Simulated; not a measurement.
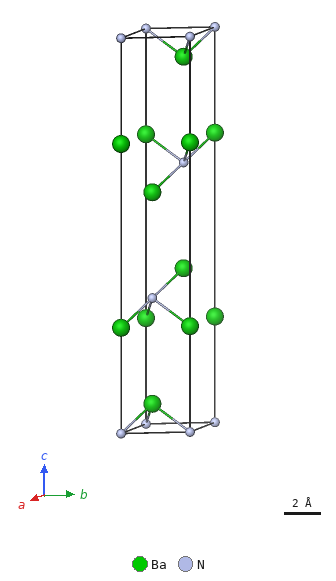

Phonons of crystalline Ba$_{2}$N, at the zone centre. Style: ball-and-stick. Shown: the conventional cell (3 times the calculation's cell), slightly off an axis. Lengths and directions refer to the drawn axes.

These are results of an electronic-structure code, DFT PBEsol, scalar-relativistic, plane waves, PAW, not measurements. Settings: plane-wave cutoff 420 eV; k-point mesh 12 × 12 × 12; occupations fermi dirac; smearing width 0.15 eV; no spin polarisation.

The frequencies depend somewhat on the k-mesh and the smearing.

Question: List the optical modes.

Answer: The calculation's cell holds 3 atoms, so there are 6 optical modes, in 4 levels. The optical modes span E_g + A₁g + E_u + A₂u. No level is unstable.

```csv
level,symmetry,frequency (cm⁻¹),activity
1,E_g,63,Raman-active
2,A₁g,136,Raman-active
3,E_u,195,infrared-active
4,A₂u,317,infrared-active
```

The crystal is a metal, so free carriers screen the infrared response.

The modes drawn as arrows (one member of each degenerate set):

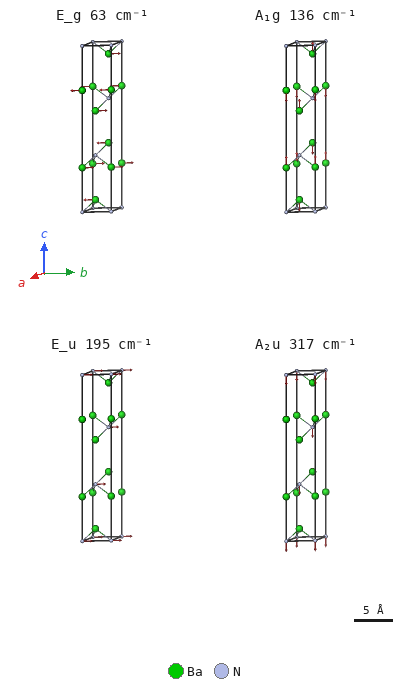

The PBEsol phonon run behind this took 7.8 min (wall time) on one thread of Intel Xeon 6975P-C (Granite Rapids), with a peak memory of 2.9 GiB. Command: `dft run input.yaml --threads 1 --pin off --max-ram 4096MiB --backend cpu --events-out ev --progress --plain --runs-dir out`. The host was shared with other jobs. The program was a development build.
